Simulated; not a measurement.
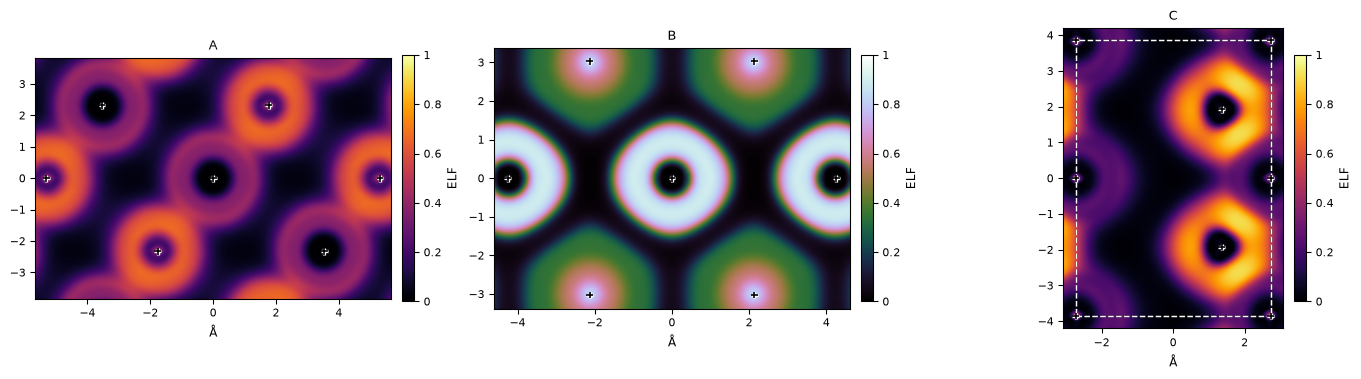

The electron localisation function of 3 systems, each on a plane through atoms (crosses mark nuclei in the plane).

Method: DFT, PBEsol, PAW with the program's default frozen-core files, scalar-relativistic.

System 1: CsAu, the (011̄) plane of the conventional cell. Space group P4/mmm; changed on purpose from its base cell (zz strain of +1 %, PAW files).

System 2: GaP, the (101) plane of the conventional cell. Space group F-43m.

```xyz
8
Lattice="5.4505 0.0000 0.0000 0.0000 0.0000 -5.4505 0.0000 5.4505 0.0000" Properties=species:S:1:pos:R:3 pbc="T T T"
Ga    2.7252    0.0000   -2.7252
Ga    0.0000    2.7252   -2.7252
Ga    0.0000    0.0000    0.0000
Ga    2.7252    2.7252    0.0000
P     4.0879    1.3626   -4.0879
P     1.3626    4.0879   -4.0879
P     1.3626    1.3626   -1.3626
P     4.0879    4.0879   -1.3626
```

System 3: SbAs, the (110) plane of the conventional cell. Space group R-3m; changed on purpose from its base cell (zz strain of -2 %, PAW files); computed pressure about −3 GPa in this cell.

Which map belongs to which system?

Answer. Panel A is system 3, SbAs: the plane holds Sb and As. Sb–As (2.92 Å): the ELF is about 0.55 at the midpoint. Panel B is system 1, CsAu: the plane holds Cs and Au. Cs–Au (3.70 Å): the ELF is about 0.05 at the midpoint: no localised pair shows between them. Panel C is system 2, GaP: the plane holds Ga and P. Ga–P (2.36 Å): the ELF peaks at about 0.90 in the valence shell of P, 0.9 Å from its nucleus, and is about 0.75 at the midpoint.

Run times: 3 timed runs behind this (inputs of 2 atoms) took 9.6 to 25 s of wall time each, on one thread of Arm Neoverse V2. Launch command: `dft run input.yaml --threads 1 --pin off --max-ram 3072MiB --backend cpu --events-out ev --progress --plain --runs-dir out`. The hosts were shared with other jobs. The program was a development build.
